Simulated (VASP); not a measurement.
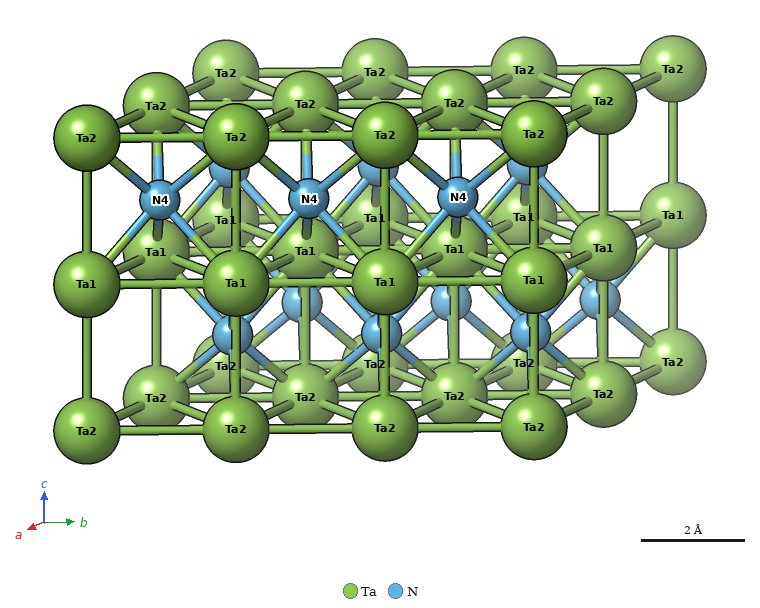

Fig. 1: The structure of run 1 (ball-and-stick view of the cell of the calculation, repeated 2 × 3 × 1, seen at an oblique angle; atoms are numbered from 1 in the order of the input). Near neighbours in the crystal (not all of them lie inside the picture): Ta has 6 N at 2.24 Å and 8 Ta at 2.92 to 2.96 Å; N has 6 Ta at 2.24 Å.

**What a change does: geometry relaxation on TaN**

System: TaN (P6₃/mmc, 4 atoms in the cell).
Method of run 1: Kohn-Sham DFT of a periodic cell, revPBE with D3(BJ), VASP PAW PBE potentials, recommended, no spin polarisation (VASP 6.6.1).

The structure derives from a Materials Project entry. 

INCAR, run 1:
```
SYSTEM = TaN
PREC = Accurate
ENCUT = 600
EDIFF = 1E-6
ISMEAR = -1
SIGMA = 0.05
LREAL = .FALSE.
LASPH = .TRUE.
NELM = 60
ALGO = Fast
ISIF = 3
LWAVE = .FALSE.
LCHARG = .FALSE.
GGA = RE
IVDW = 12
IBRION = 2
NSW = 60
EDIFFG = -0.005
```

KPOINTS, run 1:
```
regular mesh
0
G
  10 10 5
  0 0 0
```

POSCAR, run 1:
```
TaN
1.0
    2.9217699809      0.0000000000      0.0000000000
   -1.4608849905      2.5303270275      0.0000000000
    0.0000000000      0.0000000000      5.9165150000
Ta N
2 2
Direct
    0.0000000000      0.0000000000      0.5000000000
    0.0000000000      0.0000000000      0.0000000000
    0.3333333333      0.6666666667      0.2500000000
    0.6666666667      0.3333333333      0.7500000000
```

Launched with:
```bash
cat potpaw_PBE.64/Ta_pv/POTCAR potpaw_PBE.64/N/POTCAR > POTCAR
mpirun -np 1 vasp_std > vasp.out
```

Hardware: 1 thread of Intel Xeon (Granite Rapids), 64 GiB of memory available, shared host.

OSZICAR and lines of OUTCAR (run 1):
```
N       E                     dE             d eps       ncg     rms          rms(c)
DAV:   1     0.294102549082E+03    0.29410E+03   -0.19534E+04  1680   0.186E+03
DAV:   2    -0.315115414914E+02   -0.32561E+03   -0.31571E+03  1976   0.491E+02
DAV:   3    -0.472445992428E+02   -0.15733E+02   -0.15351E+02  2104   0.101E+02
DAV:   4    -0.475562671970E+02   -0.31167E+00   -0.30667E+00  2100   0.134E+01
DAV:   5    -0.475632200071E+02   -0.69528E-02   -0.69438E-02  2084   0.156E+00    0.314E+01
RMM:   6    -0.422834551651E+02    0.52798E+01   -0.27547E+01  1996   0.282E+01    0.147E+01
RMM:   7    -0.423123976072E+02   -0.28942E-01   -0.28512E+00  1831   0.129E+01    0.722E+00
[...]
RMM:   4    -0.422573558803E+02   -0.14761E-05   -0.17108E-05  1701   0.484E-02    0.506E-03
RMM:   5    -0.422573554251E+02    0.45516E-06   -0.56975E-06  1365   0.195E-02
   9 F= -.45770007E+02 E0= -.45765090E+02  d E =0.243963E-04
       N       E                     dE             d eps       ncg     rms          rms(c)
DAV:   1    -0.422542717404E+02    0.30841E-02   -0.34730E-03  1732   0.662E-01    0.104E-01
RMM:   2    -0.422542055366E+02    0.66204E-04   -0.10874E-04  1705   0.883E-02    0.465E-02
RMM:   3    -0.422541853800E+02    0.20157E-04   -0.83152E-05  1680   0.739E-02    0.111E-02
RMM:   4    -0.422541866304E+02   -0.12504E-05   -0.59890E-06  1512   0.286E-02    0.314E-03
RMM:   5    -0.422541874940E+02   -0.86359E-06   -0.19011E-06  1026   0.114E-02
  10 F= -.45770043E+02 E0= -.45765128E+02  d E =-.110298E-04
[... from OUTCAR:]
  energy without entropy =      -42.24435841  energy(sigma->0) =      -42.24927295
 E-fermi :   8.5099     XC(G=0): -13.3946     alpha+bet :-15.4005
  external pressure =        0.06 kB  Pullay stress =        0.00 kB
  free  energy   TOTEN  =       -45.7700425805 eV
  energy  without entropy=      -45.7602134935  energy(sigma->0) =      -45.76512804
```

The input of run 2 differs as follows (lines with − go, lines with + come):
```diff
-NELM = 60
+NELM = 80
-IVDW = 12
+IVDW = 13
-NSW = 60
-EDIFFG = -0.005
+NSW = 40
+EDIFFG = -0.01
-regular mesh
+Automatic mesh
```

Predict how the results change.

The total energies belong to different models, so their difference says nothing on which is more stable or more accurate. The volume per atom goes from 10.60 to 10.72 Å³. The SCF takes 51 iterations over all geometry steps against 70.

OSZICAR and lines of OUTCAR (run 2):
```
N       E                     dE             d eps       ncg     rms          rms(c)
DAV:   1     0.294102549082E+03    0.29410E+03   -0.19534E+04  1680   0.186E+03
DAV:   2    -0.315115414914E+02   -0.32561E+03   -0.31571E+03  1976   0.491E+02
DAV:   3    -0.472445992428E+02   -0.15733E+02   -0.15351E+02  2104   0.101E+02
DAV:   4    -0.475562671970E+02   -0.31167E+00   -0.30667E+00  2100   0.134E+01
DAV:   5    -0.475632200071E+02   -0.69528E-02   -0.69438E-02  2084   0.156E+00    0.314E+01
RMM:   6    -0.422834551651E+02    0.52798E+01   -0.27547E+01  1996   0.282E+01    0.147E+01
RMM:   7    -0.423123976072E+02   -0.28942E-01   -0.28512E+00  1831   0.129E+01    0.722E+00
[...]
RMM:   4    -0.422907479580E+02   -0.43578E-05   -0.69008E-05  1850   0.505E-02    0.163E-02
RMM:   5    -0.422907486920E+02   -0.73399E-06   -0.88195E-06  1456   0.191E-02
   5 F= -.44465738E+02 E0= -.44460794E+02  d E =-.387388E-04
       N       E                     dE             d eps       ncg     rms          rms(c)
DAV:   1    -0.422909299955E+02   -0.18204E-03   -0.60665E-03  1804   0.649E-01    0.516E-02
RMM:   2    -0.422908660437E+02    0.63952E-04   -0.11873E-04  1700   0.905E-02    0.281E-02
RMM:   3    -0.422908426027E+02    0.23441E-04   -0.48078E-05  1695   0.491E-02    0.633E-03
RMM:   4    -0.422908432357E+02   -0.63297E-06   -0.11509E-05  1522   0.207E-02    0.637E-03
RMM:   5    -0.422908432755E+02   -0.39827E-07   -0.12551E-06  1015   0.763E-03
   6 F= -.44465792E+02 E0= -.44460854E+02  d E =-.927255E-04
[... from OUTCAR:]
  energy without entropy =      -42.28096608  energy(sigma->0) =      -42.28590468
 E-fermi :   8.3967     XC(G=0): -13.3281     alpha+bet :-15.2198
  external pressure =        0.37 kB  Pullay stress =        0.00 kB
  free  energy   TOTEN  =       -44.4657921284 eV
  energy  without entropy=      -44.4559149367  energy(sigma->0) =      -44.46085353
```

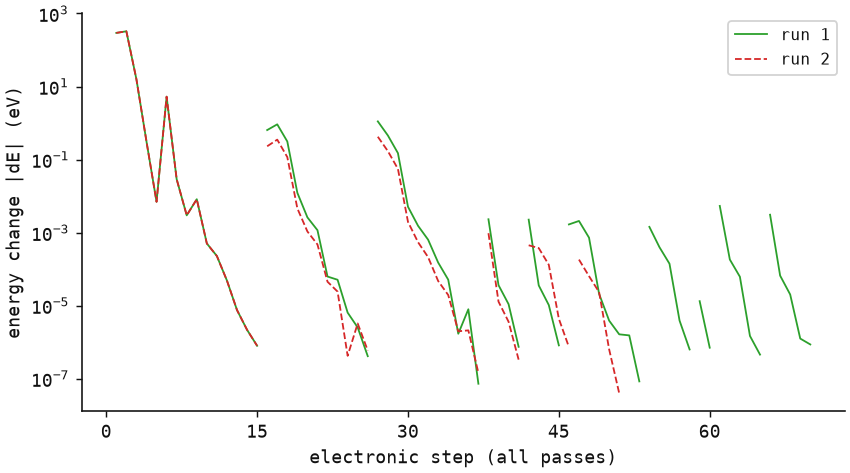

Fig. 2: Convergence of the two runs: energy change |dE| against the electronic step. A break in a curve parts two SCF passes. Run 1 takes 70 steps in all, and run 2 takes 51.

The two runs side by side:

```tsv
quantity	run 1	run 2
outcome	converged	converged
free energy per atom (eV)	−11.4425	−11.1164
energy per atom, smearing taken to zero (eV)	−11.4413	−11.1152
gap on the mesh (eV)	0.00	0.00
pressure (GPa)	0.01	0.04
volume per atom (Å³)	10.60	10.72
largest force (eV/Å)	0.000	0.000
SCF iterations	70	51
irreducible k-points	42	42
```

For both runs: Spin–orbit coupling is left out, which matters for Ta.

Wall times with 4 atoms in the input: revPBE+D4 cell relaxation, 69 s; revPBE+D3(BJ) cell relaxation, 86 s. They ran on one MPI rank of Intel Xeon 6975P-C (Granite Rapids). Each time covers all that its run computed. The machines were shared with other jobs.
